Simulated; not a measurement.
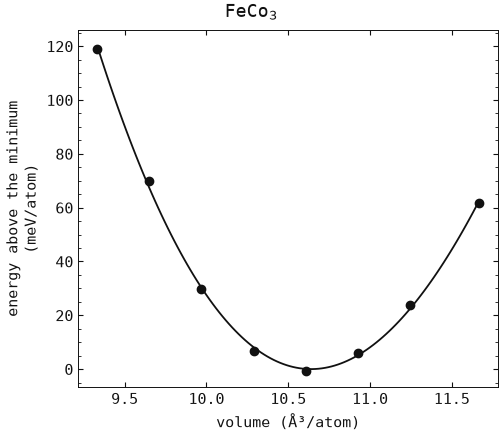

Plotted: energy above the minimum against volume for FeCo₃, space group Pm-3m (No. 221).

Starting cell:
```cif
data_structure
_symmetry_space_group_name_H-M 'P 1'
_symmetry_Int_Tables_number 1
_cell_length_a 3.4877
_cell_length_b 3.4877
_cell_length_c 3.4877
_cell_angle_alpha 90.000
_cell_angle_beta 90.000
_cell_angle_gamma 90.000
_cell_volume 42.42
loop_
_atom_site_label
_atom_site_type_symbol
_atom_site_fract_x
_atom_site_fract_y
_atom_site_fract_z
_atom_site_occupancy
Fe1 Fe 0.00000 0.00000 0.00000 1
Co1 Co 0.50000 0.50000 0.00000 1
Co2 Co 0.50000 0.00000 0.50000 1
Co3 Co 0.00000 0.50000 0.50000 1
```

How it was computed, with an electronic-structure code: third-order Birch-Murnaghan fit to density functional energies at scaled volumes of the given relaxed cell, shape and atoms relaxed at each volume (as far as symmetry leaves them free); energies count from the fitted minimum; plane waves with PAW datasets, Γ-centred k mesh. Level: PBEsol, collinear spin. The state reached is ferromagnetic.

wave cutoff 420 eV; k mesh 12×12×12; occupations Gaussian; smearing width 0.1 eV.

From this curve and the settings, what does the calculation give for the pressure and largest moment at the same points?

The pressure falls from 25.77 GPa at volume 9.333 Å³/atom to −17.24 GPa at 11.666 Å³/atom, and changes sign near 10.61 Å³/atom. The largest moment rises from 1.71 μB at volume 9.333 Å³/atom to 2.68 μB at 11.666 Å³/atom.

```
volume (Å³/atom)  pressure (GPa)  largest moment (μB)
           9.333           25.77                 1.71
           9.651           23.88                 2.12
           9.969           15.49                 2.31
          10.288            7.38                 2.44
          10.606            0.00                 2.52
          10.924           -6.33                 2.57
          11.242          -11.44                 2.62
          11.666          -17.24                 2.68
```

Caveats: poor fit; pressure derivative unusual.

Wall times with 4 atoms in the input, where recorded: PBEsol single point (7 runs), 23 to 83 s each; PBEsol cell relaxation, 2.1 min. They ran on one thread of AMD EPYC 7R13 (Zen 3). Launch command: `dft run input.yaml --threads 1 --pin off --max-ram 2560MiB --backend cpu --events-out ev --progress --plain --runs-dir out`. This isn't a like-for-like benchmark. The hosts were shared with other jobs. The program was a development build.
